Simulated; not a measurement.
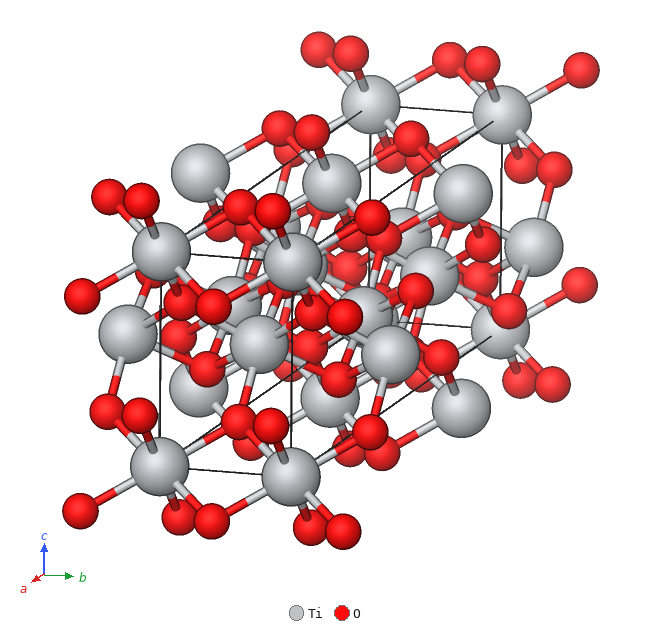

A ball-and-stick rendering, viewed slightly off an axis. The box is the conventional unit cell; atoms on or close to its faces, edges and corners are drawn wherever they repeat. Periodic images bonded to atoms of the box are shown as well.

TiO2, space group C2/m (No. 12), a = 14.164 Å, b = 2.963 Å, c = 4.701 Å, α = 90.00°, β = 91.47°, γ = 90.00°. The cell started as a structure listed in the Materials Project. Earlier steps of the study, as a rule a relaxation of our own, may have changed the cell and positions, so they can lie some per cent off the listed ones. It went into a calculation with the program.

This one geometry was computed with an electronic-structure code (DFT, plane waves, PAW) at four levels of theory: r2SCAN, PBE0, PBE and HSE06. It was relaxed beforehand with r2SCAN.

Which level gives the highest pressure at this volume, and what does that say about its equilibrium volume?

Answer. Highest: PBE (4.8 GPa), which points to the largest equilibrium volume. Lowest, with the smallest volume: PBE0 (-2.7 GPa) and HSE06 (-2.6 GPa). Levels within 0.5 GPa of each other can't be told apart.

How does the band gap change with the level of theory?

Answer. PBE: a gap of 2.29 eV, indirect; r2SCAN: a gap of 2.63 eV, indirect; HSE06: a gap of 3.81 eV, indirect; PBE0: a gap of 4.56 eV, indirect.

Collect the results in a table.

Answer.
| level | cutoff (eV) | k-mesh of the run's cell | gap (eV) | pressure (GPa) |
| --- | --- | --- | --- | --- |
| r2SCAN | 500 | 8×6×8 | 2.63 | 0.0 |
| PBE0 | 420 | 6×4×6 | 4.56 | -2.7 |
| PBE | 420 | 8×6×8 | 2.29 | 4.8 |
| HSE06 | 420 | 6×4×6 | 3.81 | -2.6 |

Gaps are taken on the k-mesh, the band path or extra points of each run.

Wall time of the runs with 9 atoms in the input: PBE band structure, 26 s; r2SCAN single point, 51 s; PBE0 single point, 7.2 min; HSE06 single point, 7.7 min. They ran on 4 threads of Intel Xeon Platinum 8175M (Skylake/Cascade Lake). Launch command: `dft run input.yaml --threads 4 --pin off --max-ram 6451MiB --backend cpu --events-out ev --progress --plain --runs-dir out`. This isn't a like-for-like benchmark. The hosts were shared with other jobs. The program was a development build.
